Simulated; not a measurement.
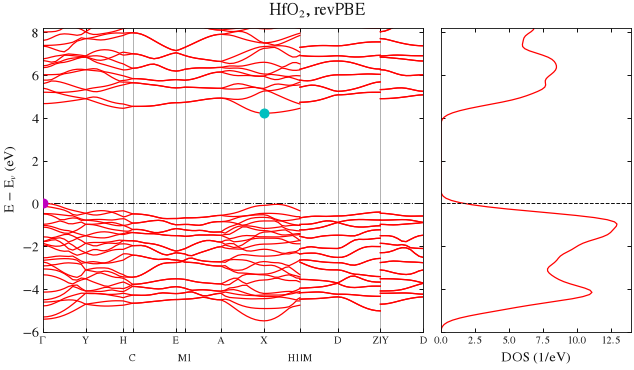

Write a caption that states what the plot shows.

Band structure and density of states of monoclinic HfO₂, space group P2_1/c (No. 14), 12 atoms in the cell (a = 5.12 Å, b = 5.19 Å, c = 5.28 Å, α = 90.00°, β = 99.35°, γ = 90.00°). Computed with an electronic-structure code: revPBE, built-in PAW, no spin polarisation, no spin-orbit coupling, 5×5×5 k mesh, 420 eV cutoff. Energies are counted from the top of the valence band. The DOS curve is built from the levels of the k mesh with Gaussians 0.55 eV wide, which also blur the band edges; ripples of that width can come from the mesh.

An insulator. The gap along this path is 4.22 eV and indirect, from the valence-band top at Γ to the conduction-band bottom at X; the smallest direct gap is 4.29 eV, between X and H1. At X the top valence band lies only 0.09 eV lower. The top valence level at Γ is a single band, not degenerate (spin aside). The next level lies only 0.14 eV lower. The top valence band spans 0.7 eV and the lowest conduction band 1.0 eV. The direct gaps are 5.49 eV at A, 5.67 eV at D and 5.36 eV at Y.

Spin-orbit coupling is left out, which matters for Hf. The PAW data sets were made with another functional. LDA, GGA and most meta-GGA functionals understate gaps. The cell is at 9 GPa in this functional. In reduced coordinates of the cell that was run, Y is (0, 0, 0.5), H is (−0.433, 0, 0.573), C is (−0.5, 0, 0.5), E is (−0.5, 0.5, 0.5), M1 is (−0.567, 0.5, 0.427), A is (−0.5, 0.5, 0), X is (−0.5, 0, 0), H1 is (−0.567, 0, 0.427), M is (−0.433, 0.5, 0.573), D is (0, 0.5, 0.5) and Z is (0, 0.5, 0).

Time and hardware: the revPBE band structure behind this (12 atoms in its input) took 66 s of wall time on 4 threads of Intel Xeon at 2.5 GHz (Skylake/Cascade Lake), with a peak memory of 1.3 GiB. Launch command: `dft run input.yaml --threads 4 --pin off --max-ram 11264MiB --backend cpu --events-out ev --progress --plain --runs-dir out`. The host was shared, and the program was a development build.
